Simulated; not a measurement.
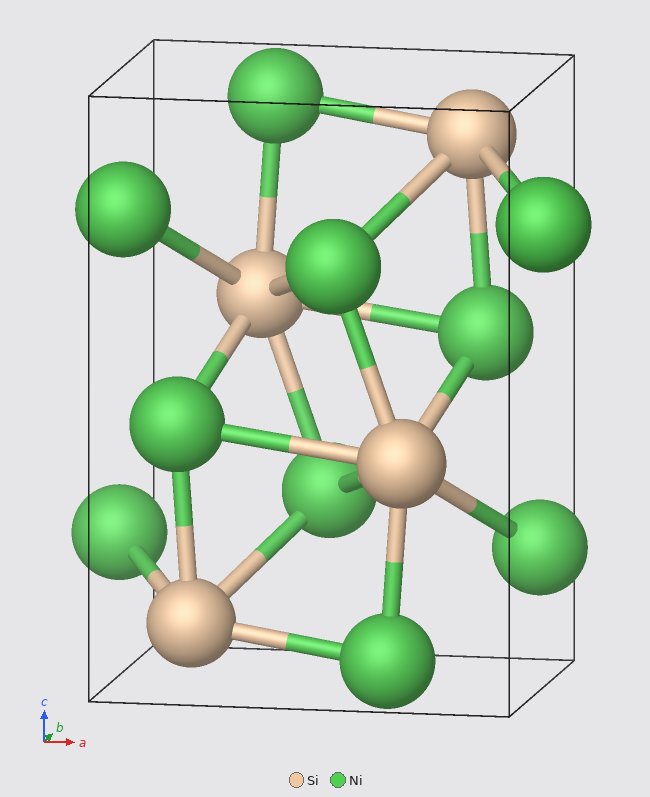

The figure gives a ball-and-stick picture of the atoms, viewed slightly off an axis. The edges of the conventional unit cell are marked.

Cell constants: a = 4.86 Å, b = 3.68 Å, c = 6.97 Å, α = 90.00°, β = 90.00°, γ = 90.00°.

Question: Find the formula by counting the atoms in the cell.

Answer: SiNi₂. The cell holds 4 Si, 8 Ni, counting shared atoms by their share.

Question: What space-group symmetry does the structure have?

Answer: Pnma (No. 62), with Si on 4c, Ni on 4c and Ni on 4c.

Question: What is the topology of the bonding, in broad terms?

Answer: The bonds build a three-dimensional framework.

The structure was taken from a structure based on an entry of the Crystallography Open Database. It was relaxed at fixed volume with DFT PBE, scalar-relativistic, plane waves, PAW.

At this level of theory the run's own cell isn't at rest (compressed, at 14 GPa), so its distances can differ from those at equilibrium, the more so the softer the solid.
